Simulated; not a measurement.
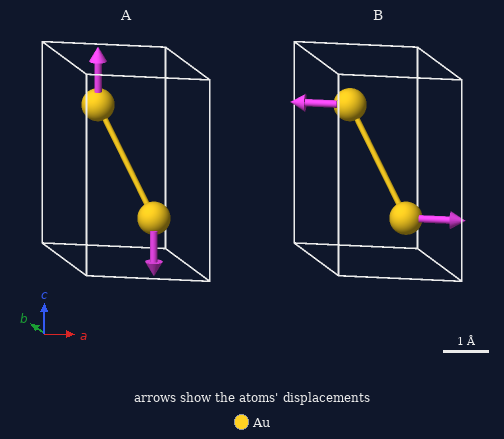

Modes of a crystal of Au, space group P6₃/mmc (No. 194), at the zone centre (one member of each degenerate set). The pink arrows are the displacements of the atoms (eigenvector over the root of the mass), of arbitrary overall length and sign. A ball-and-stick model of the cell of the calculation, seen slightly off an axis.

These are results of DFT LDA, scalar-relativistic, plane waves, PAW, not measurements.

The frequencies depend somewhat on the k-mesh and the smearing.

Give the symmetry species and the selection rules of each.

Answer. A is B₁g, silent by symmetry (neither infrared- nor Raman-active) (152 cm⁻¹). B is E₂g, Raman-active by symmetry (40 cm⁻¹). The crystal has a centre of inversion, so no mode is both. In a metal the free carriers screen the infrared response.

Timing: the LDA phonon run behind this took 1.9 min on one thread of Arm Neoverse V1, with a peak memory of 1.2 GiB. The host was shared, so the time is rough. The program was a development build.
